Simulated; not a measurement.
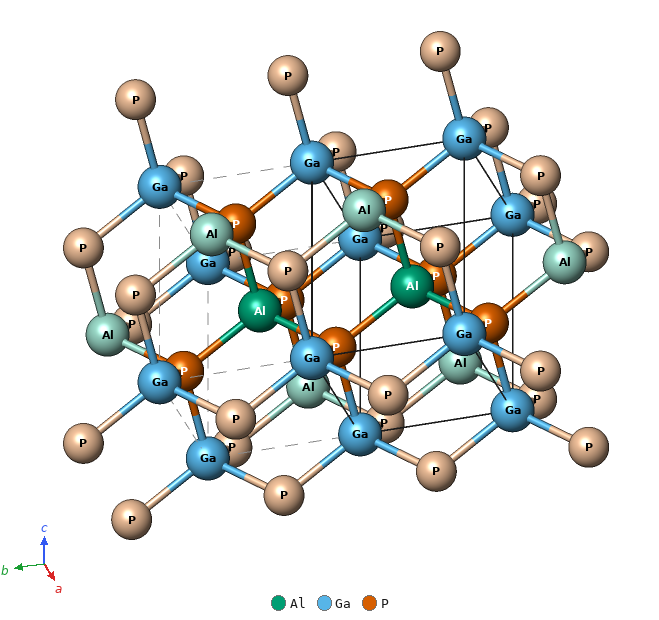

The figure gives a ball-and-stick picture of the atoms, viewed from a general direction. The structure is repeated 1×2×1 times; solid lines mark one conventional unit cell. Neighbours across the faces are drawn wherever a bond reaches them, in fainter colours. Cell: a = 3.896 Å, b = 3.896 Å, c = 5.502 Å, α = 90.00°, β = 90.00°, γ = 90.00°.

Caption:

The structure is one of AlGaP2. Its lattice is primitive tetragonal, its space group P-4m2 (No. 115). Atoms per cell: 4 (1 Al, 1 Ga, 2 P). Al is linked to four P in a tetrahedral arrangement at about 2.4 Å. Each Ga has four P in a tetrahedral arrangement at about 2.4 Å. The P atoms are each bonded to two Al and two Ga in a tetrahedral arrangement (about 2.4 Å to Al, 2.4 Å to Ga). The bonds build a three-dimensional framework.

Starting structure: a structure listed in the Materials Project. Earlier steps of the study, as a rule a relaxation of our own, may have changed the cell and positions, so they can lie some per cent off the listed ones. It went into a calculation with the program.

Cost: a run of the PBE single point behind this (32 atoms in its input) took 3.3 s of wall time on 4 threads of AMD EPYC 7R43 (Zen 3), with a peak memory of 0.71 GiB. The host was shared, so the time is rough. The program was a development build.
